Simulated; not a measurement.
A periodic structure is given below.

```cif
data_structure
_symmetry_space_group_name_H-M 'P 1'
_symmetry_Int_Tables_number 1
_cell_length_a 3.9738
_cell_length_b 3.9738
_cell_length_c 3.9970
_cell_angle_alpha 90.000
_cell_angle_beta 90.000
_cell_angle_gamma 90.000
_cell_volume 63.12
loop_
_atom_site_label
_atom_site_type_symbol
_atom_site_fract_x
_atom_site_fract_y
_atom_site_fract_z
_atom_site_occupancy
Ba1 Ba 0.00000 0.00000 0.00000 1
Ti1 Ti 0.50000 0.50000 0.49790 1
O1 O 0.50000 0.50000 0.01530 1
O2 O 0.00000 0.50000 0.48700 1
O3 O 0.50000 0.00000 0.48700 1
```

**Describe what this structure looks like.**

The formula is BaTiO3. Space group: P4mm (No. 99). Lattice: primitive tetragonal. Content of the cell: 1 Ba, 1 Ti, 3 O (Z = 1). About every Ba there are twelve O in a cuboctahedral arrangement at 2.78 to 2.86 Å. Ti is coordinated by six O in a distorted octahedral arrangement at 1.93 to 2.07 Å. O is coordinated by four Ba and two Ti in a distorted octahedral arrangement (2.78 to 2.86 Å to Ba, 1.93 to 2.07 Å to Ti). The bonds build a three-dimensional framework.

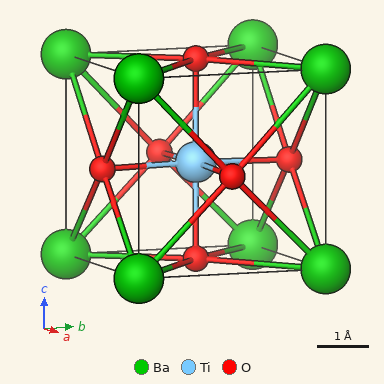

This ball-and-stick model is shown slightly off an axis. The conventional unit cell is outlined; an atom on or near a face, edge or corner is repeated at each equivalent position.

The model is a structure as deposited in the Crystallography Open Database, scaled to 98.1 % of the listed volume; its atoms and cell weren't optimised. The program was used for an electronic-structure calculation on it.

At this level of theory the cell isn't at rest (force components up to 0.9 eV/Å), so its distances can differ from those at equilibrium, the more so the softer the solid.

Run time: the run behind this (10 atoms in its input) took 19 s (wall time) on 2 threads (processor not recorded). The program was a development build.
